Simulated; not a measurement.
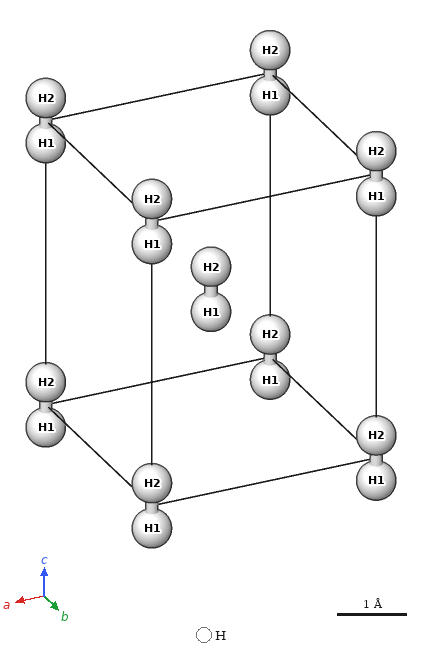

Reference structure: solid H (set up in I4/mmm). A ball-and-stick model of the conventional cell (2 times the calculation's cell), seen from a free direction. Lengths and directions refer to the drawn axes.

Method: DFT r2SCAN, scalar-relativistic, plane waves, PAW. Settings: plane-wave cutoff 500 eV; occupations gaussian; smearing width 0.02 eV; no spin polarisation. The k-mesh is chosen for each cell (10×10×10, 14×14×14).

Change: The crystal is put under a hydrostatic pressure of 15 GPa. Cell and atoms are relaxed at that pressure.

> What does the calculation give for the changed structure?

Energy change: +145 meV per atom. (The two runs use different k-meshes.) The pressure goes from 0.0 to 15.0 GPa. The gap on the k-mesh goes from 10.29 to 7.12 eV. The drawn cell changes as follows: a = b 3.650 → 2.352 Å (−35.6 %), c 4.680 → 3.300 Å (−29.5 %); the volume changes by −70.7 %. The largest moves relative to the cell, 0.10 Å, are those of H1 and H2. H2 goes along +c. Near-neighbour distances before and after: H–H 0.742 → 0.733 Å. The space group stays I4/mmm (No. 139).

The changed structure in the same view:

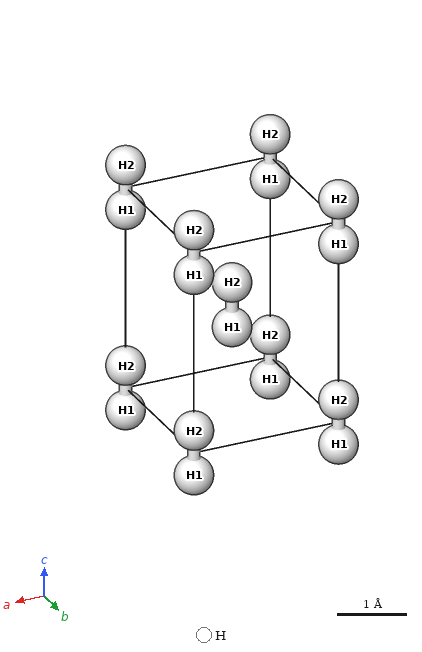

Time and hardware: of two of the runs behind this (inputs of 2 atoms), the shorter needed 5.6 s of wall time and the longer 12 s, on one thread of Arm Neoverse V1 (where recorded). Of these: r2SCAN cell relaxation, 5.6 s. Some hosts were shared, so the times are rough. The program was a development build.
